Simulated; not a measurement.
A structure file:

```cif
data_structure
_symmetry_space_group_name_H-M 'P 1'
_symmetry_Int_Tables_number 1
_cell_length_a 4.2757
_cell_length_b 4.2757
_cell_length_c 4.2757
_cell_angle_alpha 90.000
_cell_angle_beta 90.000
_cell_angle_gamma 90.000
_cell_volume 78.17
loop_
_atom_site_label
_atom_site_type_symbol
_atom_site_fract_x
_atom_site_fract_y
_atom_site_fract_z
_atom_site_occupancy
Ge1 Ge 0.00000 0.00000 0.00000 1
Ge2 Ge 0.00000 0.50000 0.50000 1
Ge3 Ge 0.50000 0.00000 0.50000 1
Ge4 Ge 0.50000 0.50000 0.00000 1
```

> Work out the structure from the coordinates.

The element is germanium. Space group: Fm-3m (No. 225). Lattice: face-centred cubic. Structure type: face-centred cubic (Cu type). The cell holds four atoms. Each Ge has twelve Ge in a cuboctahedral arrangement at 3.02 Å. The bonds build a three-dimensional framework.

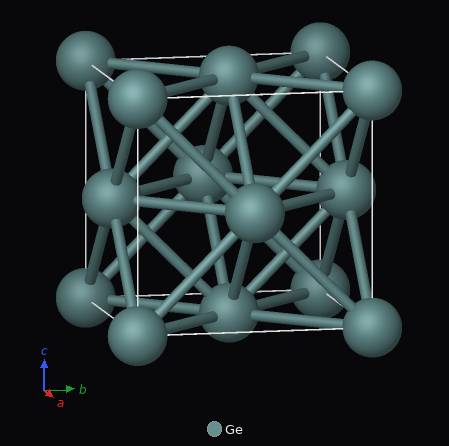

Drawn in the ball-and-stick manner and seen slightly off an axis. The frame is the conventional unit cell; atoms at its boundary are shown with their periodic copies.

Provenance: a structure as deposited in the Crystallography Open Database, with elements exchanged, so it need not be a known form of the compound. The geometry was optimised with DFT PBE, scalar-relativistic, plane waves, PAW.

Cost: the PBE cell relaxation behind this took 5.4 s of wall time on one thread of Intel Xeon Platinum 8259CL (Skylake/Cascade Lake), with a peak memory of 0.38 GiB. Launch command: `dft run input.yaml --threads 1 --pin off --max-ram 2560MiB --backend cpu --events-out ev --progress --plain --runs-dir out`. The host was shared, and the program was a development build.
